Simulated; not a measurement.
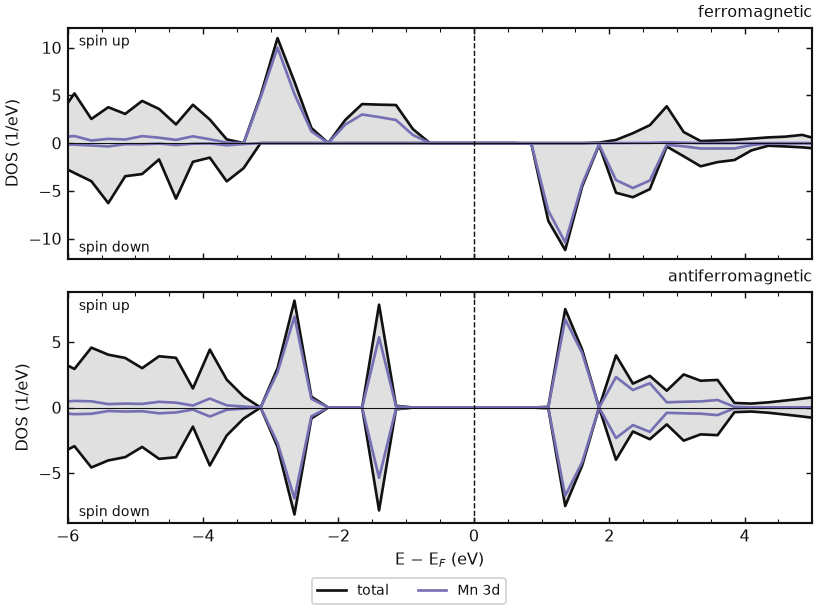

Spin-resolved densities of states of MnCO3, space group R-3c (No. 167), 10 atoms in the cell, in two magnetic states on the same cell (spin down negative; each from its own Fermi level). Method: DFT with PBE, PAW plane waves, spin-polarised, 5×5×5 k mesh, 420 eV cutoff.

**How does the magnetic order change the electronic structure?**

Ferromagnetic: net moment 10.0 μB, local moments 10.0 μB in all, gap 1.82 eV; antiferromagnetic: net moment 0.0 μB, local moments 9.5 μB in all, gap 2.35 eV.

**Which of these states is lowest in energy?**

The antiferromagnetic one; the ferromagnetic state lies 8 meV an atom higher. Other orders weren't compared here.

The atoms aren't at rest in this cell (largest force 0.8 eV/Å), so the relaxed material can differ.

Timing: of two timed runs behind this (inputs of 10 atoms), the shorter took 47 s of wall time and the longer 2 min, on 2 threads (processor not recorded). The program was a development build.
